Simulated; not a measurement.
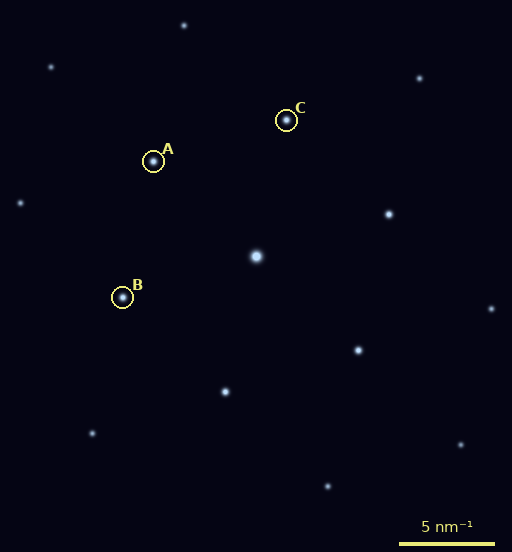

Simulated selected-area electron diffraction pattern (200 kV, kinematic approximation, thin crystal, B = 0.3 Å² for all atoms). The zone axis points towards the electron source and the pattern is seen from the source side.

Crystal: Ir, space group Fm-3m (No. 225), a = 3.849 Å. Structure: the end point of a relaxation (final pressure about -5.4 GPa) with DFT, PAW plane waves, pbesol.

```cif
data_structure
_symmetry_space_group_name_H-M 'Fm-3m'
_symmetry_Int_Tables_number 225
_cell_length_a 3.8490
_cell_length_b 3.8490
_cell_length_c 3.8490
_cell_angle_alpha 90.000
_cell_angle_beta 90.000
_cell_angle_gamma 90.000
_cell_volume 57.02
loop_
_atom_site_label
_atom_site_type_symbol
_atom_site_symmetry_multiplicity
_atom_site_Wyckoff_symbol
_atom_site_fract_x
_atom_site_fract_y
_atom_site_fract_z
_atom_site_occupancy
Ir1 Ir 4 a 0.00000 0.00000 0.00000 1
```

Spot A is indexed -2 0 2 and spot B 0 -2 2.

Index the other marked spot.

Answer. C = A − B = -2 2 0 (d = 1.361 Å).

Find the zone axis.

Answer. The cross product of A and B is parallel to [111]; every spot obeys hu + kv + lw = 0.

Timing: the run behind this (2 atoms in its input) took 4.1 s of wall time on 2 threads of Arm Neoverse V2. Command: `dft run input.yaml --threads 2 --pin off --max-ram 3584MiB --backend cpu --events-out ev --progress --plain --runs-dir out`. The host was shared with other jobs. The program was a development build.
